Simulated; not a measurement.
System: Mg, space group P6_3/mmc (No. 194).

The given structure:
```
CELL_PARAMETERS angstrom
3.20930 0.00000 0.00000
-1.60465 2.77934 0.00000
0.00000 0.00000 5.21030
ATOMIC_POSITIONS crystal
Mg 0.66667 0.33333 0.75000
Mg 0.33333 0.66667 0.25000
```

Calculation: plane-wave DFT, no spin polarisation; energies at scaled volumes of the given cell, shape and fractions fixed, counted from the fit's minimum, third-order Birch-Murnaghan fit. Level: BPBE.

- k mesh: 10×10×5
- occupations: Fermi–Dirac
- smearing width: 0.05 eV
- potentials: built-in PAW
- wave cutoff: 420 eV
- density cutoff: 1680 eV

What does the calculation give for the energy and pressure against volume? The volume takes the values 21.84, 22.31, 22.77, 23.24, 23.70, 24.17, 24.63 Å³/atom.

A third-order Birch–Murnaghan fit gives V0 = 23.27 Å³/atom, B0 = 34.2 GPa and B′ = 4.1. The energy is 10.38 meV/atom at volume 21.84 Å³/atom and 7.74 meV/atom at 24.63 Å³/atom; the lowest computed point is at volume 23.24 Å³/atom (0.00 meV/atom), in a single well. The pressure falls from 2.46 GPa at volume 21.84 Å³/atom to −1.73 GPa at 24.63 Å³/atom, and changes sign near 23.27 Å³/atom.

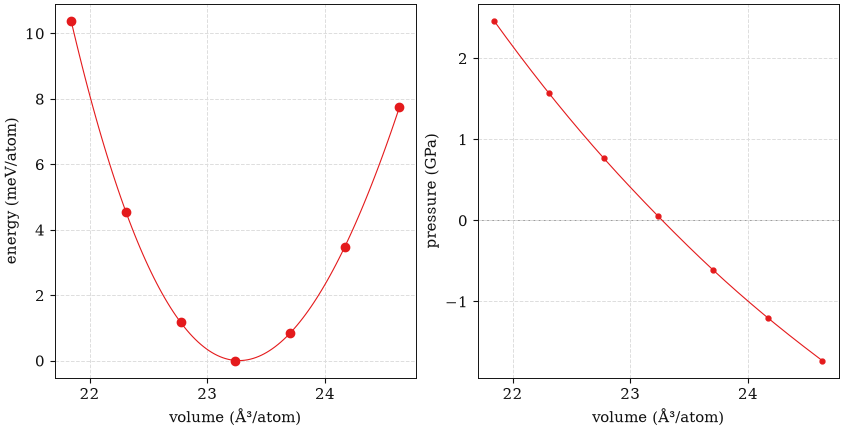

Caveats: the functional was run on potentials made for another functional; the atomic fractions, and in a volume scan the shape, are frozen while scaling, which makes layered, chain and framework solids too stiff.

The BPBE equation of state behind this (2 atoms in its input) took 6.1 s of wall time on 2 threads of Arm Neoverse V1. The host was shared, and the program was a development build.
